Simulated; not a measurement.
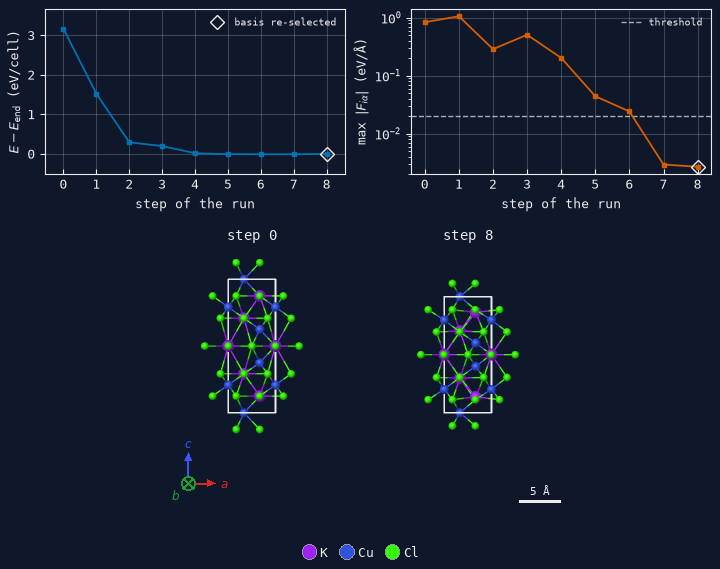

First and last geometry of a relaxation of an interface cell of composition KCuCl3, with the history of the run. A ball-and-stick model of the cell of the calculation, seen along the b axis.

Case: symmetric tilt boundary Sigma 3 (1 1 1), mirror between planes, shift [0, 0].

Level of theory: DFT PBEsol, scalar-relativistic, plane waves, PAW. (plane-wave cutoff 420 eV; k-point mesh 6 × 6 × 2; occupations gaussian; smearing width 0.1 eV; no spin polarisation; cell relaxed at fixed a, b, alpha, beta, gamma; force threshold 0.02 eV/Å; at most 60 steps)

Read the history and describe the run.

It converged. The energy falls by 3.164 eV per cell of the calculation in 7 accepted moves (8 points after the start). The largest force component goes from 0.84 to 0.0027 eV/Å. Pressure: −3.23 GPa at the start and −0.54 GPa at the end. The SCF was repeated once at an unchanged geometry on a basis and grid sized afresh for the cell, which shifted the energy by 8.2 meV per cell of the calculation at most. The largest moves relative to the cell, 0.34 Å, are those of Cu atoms. Largest moves by element: Cu 0.34 Å, Cl 0.18 Å, K 0.17 Å. Cell: a = b unchanged at 6.717 Å, c 16.454 → 14.323 Å (−13.0 %). Volume −13.0 %. Among the contacts that change: Cl–K 3.940 → 3.395 Å, Cl–Cu 2.828 → 2.389 Å, Cl–K 3.940 → 3.519 Å, Cl–Cu 2.826 → 2.481 Å. Bond angles that change, for instance: Cu–Cl–Cu 93.4° → 74.6°, Cl–Cu–Cl 72.9° → 87.1°, Cl–Cu–Cl 93.3° → 81.2°.

Limits of the set-up: the cell has an odd number of electrons but was run without spin polarisation.

Run time: the PBEsol cell relaxation behind this (25 atoms in its input) took 10 min (wall time) on 4 threads of Intel Xeon Platinum 8375C (Ice Lake), with a peak memory of 2.6 GiB. Launch command: `dft run input.yaml --threads 4 --pin off --max-ram 9216MiB --backend cpu --events-out ev --progress --plain --runs-dir out`. The host was shared, so the time is rough. The program was a development build.
